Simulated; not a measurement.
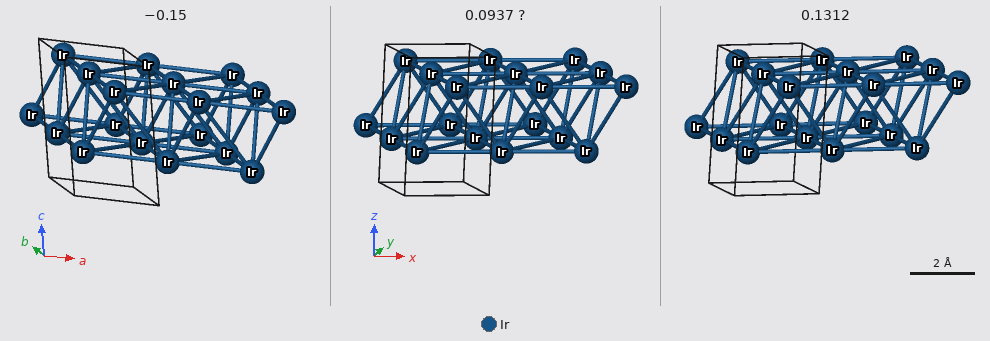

A scan of solid Ir (P6_3/mmc): the cell is strained in shear in the xz plane, with the atoms kept at their fractional coordinates. x, y and z are the Cartesian axes of the input. A ball-and-stick model of the cell of the calculation, repeated 3 × 3 × 1 with one cell outlined, seen slightly off an axis.

These are results of DFT PBEsol, scalar-relativistic, plane waves, PAW, not measurements. Set-up: plane-wave cutoff 420 eV; k-point mesh 24 × 24 × 14; occupations gaussian; smearing width 0.15 eV; no spin polarisation. Energies (free energies at the smearing named) are counted from the relaxed crystal.

```
engineering shear strain  ΔE (meV/atom)
                 −0.1500          108.7
                 −0.0750           26.3
                  0.0000            0.0
                  0.0375            6.6
                  0.0937              ?
                  0.1125           59.6
                  0.1312           81.9
```

Question: Estimate the missing energy from the other rows, and compare with the calculation.

Answer: A straight line between the two neighbours gives 46.3 meV/atom. A cubic through the four nearest rows (0.0000, 0.0375, 0.1125, 0.1312) gives, with Lagrange weights, (−0.0716)(0.0) + (0.2507)(6.6) + (1.2516)(59.6) + (−0.4306)(81.9) = 41.0 meV/atom. The calculation gives 41.1 meV/atom, so the cubic is 0.1 meV/atom too low and the straight line 5.2 meV/atom too high, as the curve bends upwards here.

The whole profile:

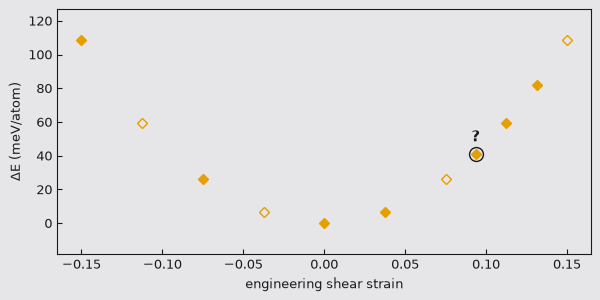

Time and hardware: 7 of the runs behind this (PBEsol single point; inputs of 2 atoms) took 12 to 51 s of wall time each (median 39 s), on one thread of Intel Xeon Platinum 8488C (Sapphire Rapids). Launch command: `dft run input.yaml --threads 1 --pin off --max-ram 2560MiB --backend cpu --events-out ev --progress --plain --runs-dir out`. The hosts were shared, so the times are rough. The program was a development build.
